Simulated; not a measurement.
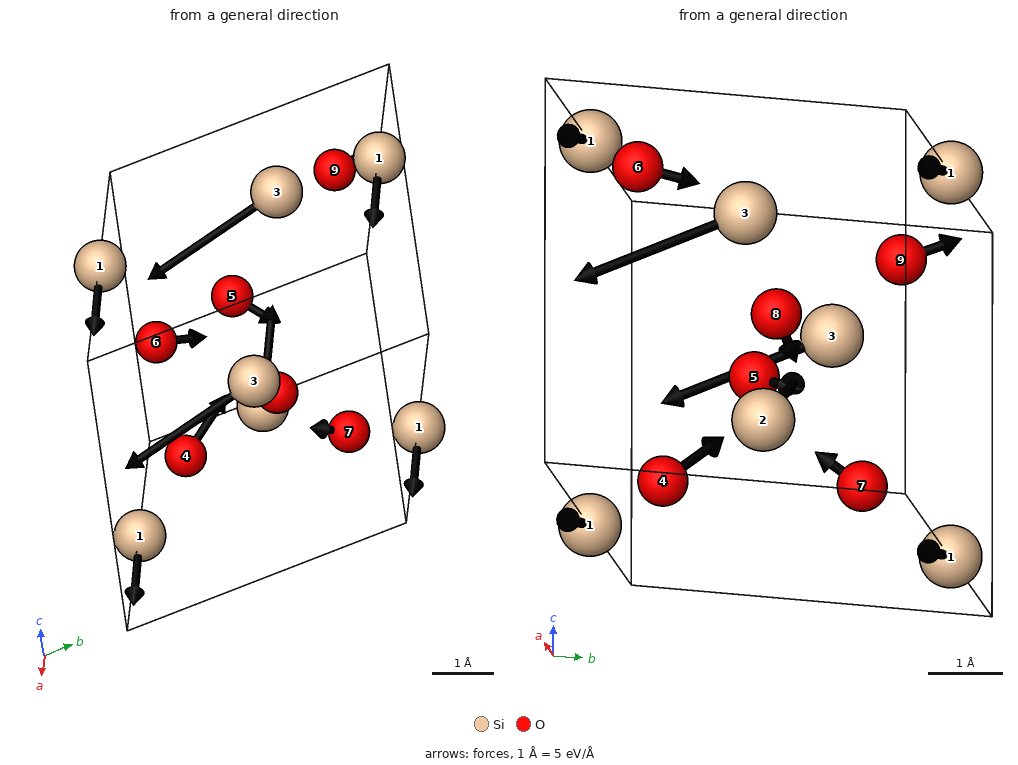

The figure gives a spheres-only picture of the atoms, viewed from two general directions. The parallelepiped is the simulation cell. The arrows are the computed forces on the atoms.

System: SiO2. Method used: unnamed code, DFT PBE, scalar-relativistic, plane waves, PAW. It ran with a 420 eV plane-wave basis, 6×6×4 k-points, Gaussian smearing of 0.05 eV, no spin polarisation.

**Has this structure been optimised to equilibrium?**

No. The atoms still feel forces of up to about 11 eV/Å, far above a usual threshold of 0.01 to 0.03 eV/Å.

**Which atom has the biggest force on it?**

Si3, about 11 eV/Å.

Starting structure: a measured structure from the Crystallography Open Database. The cell was then strained or its atoms displaced on purpose. It was run through an electronic-structure code as a DFT input.

The PBE single point behind this (9 atoms in its input) needed 15 s of wall time on 2 threads of Arm Neoverse V1, with a peak memory of 0.48 GiB. The host was shared, and the program was a development build.
